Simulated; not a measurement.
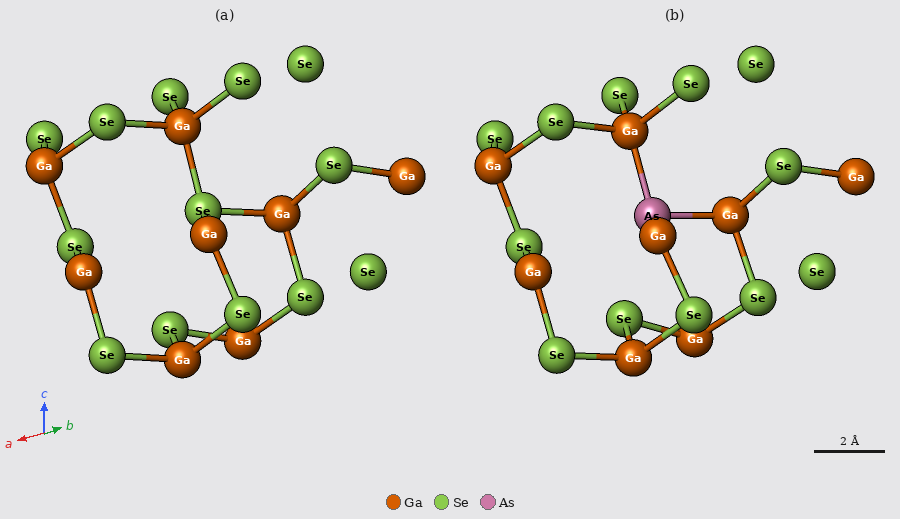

Left: perfect Ga2Se3. Right: the same region with one point defect, after relaxing the atoms in a supercell of 40 sites. Style: ball-and-stick. Shown: the atoms within 6.0 Å of one point, in a slice 5.0 Å thick across the line of sight, along [110].

Method: DFT PBE, scalar-relativistic, plane waves, PAW. Settings: plane-wave cutoff 420 eV; k-point mesh 2 × 2 × 2; occupations gaussian; smearing width 0.01 eV; mesh shifted by (0.5, 0.5, 0.5); collinear spin. The cell is small and the k-mesh coarse, so the numbers are rough. The axes drawn are those of the host's conventional cell.

Which defect is it?

A selenium atom is replaced by arsenic.

The charge state of the cell is 0.

What does the relaxation do around it?

In the host the Se atom has 3 Ga at 2.48 to 2.50 Å; the As atom ends with 3 Ga at 2.47 to 2.51 Å. Of the host's atoms, a selenium atom moves furthest from its site, by 0.36 Å. The As atom itself moves about 0.14 Å from where it was put, the exact value depending on how a shift of the host is counted. The cell's net moment is 1.00 μB. Relaxing the atoms from the host's sites lowers the energy by 0.14 eV. At a tolerance of 0.02 Å the relaxed supercell has space group P1.

Wall time of the runs with 40 atoms in the input, where recorded: PBE single point, 66 s; PBE relaxation, 23 min. They ran on 4 threads of virtual AMD Turin (Zen 5). Launch command: `dft run input.yaml --threads 4 --pin off --max-ram 10240MiB --backend cpu --events-out ev --progress --plain --runs-dir out`. This isn't a like-for-like benchmark. The machines were shared with other jobs. The program was a development build.
